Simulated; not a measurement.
System: TiSi₂ (space group Cmcm).

Method: plane-wave DFT, no spin polarisation; energies at scaled volumes of the given cell, shape and fractions fixed, counted from the fit's minimum, third-order Birch-Murnaghan fit. All runs: no spin polarisation.

- k mesh: 8×8×8
- occupations: Fermi–Dirac
- smearing width: 0.05 eV
- potentials: built-in PAW

Settings that differ: r2SCAN: density cutoff 2000 eV, wave cutoff 500 eV; LDA: density cutoff 1680 eV, wave cutoff 420 eV.

Predict the energy against volume, with one curve for each functional. The cases: r2SCAN; LDA.

The fitted equilibrium volumes, smallest first, are LDA 13.655, r2SCAN 14.163 Å³/atom. The fitted bulk moduli, smallest first, are r2SCAN 145.6, LDA 155.4 GPa.

r2SCAN:
```csv
volume (Å³/atom),energy (meV/atom)
13.33,24.91
13.61,10.48
13.89,2.39
14.18,0.01
14.46,2.76
14.75,10.13
15.03,21.67
```

LDA:
```csv
volume (Å³/atom),energy (meV/atom)
13.33,3.97
13.61,0.07
13.89,1.98
14.18,9.11
14.46,20.91
14.75,36.90
15.03,56.64
```

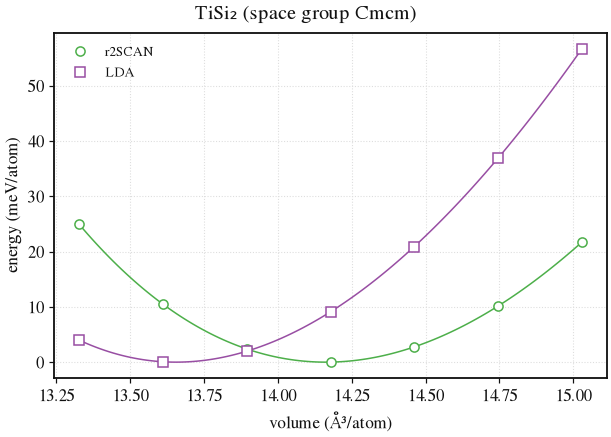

Note: shape and atomic fractions are frozen while scaling, which makes layered, chain and framework solids too stiff.

Wall time of the runs with 6 atoms in the input: LDA single point (7 runs), 7.8 to 12 s each; r2SCAN single point (7 runs), 18 to 24 s each; LDA equation of state, 67 s; r2SCAN equation of state, 2.4 min. They ran on one thread of Intel Xeon at 2.3 GHz. The times give a sense of scale, and aren't a controlled comparison. The hosts were shared with other jobs. The program was a development build.
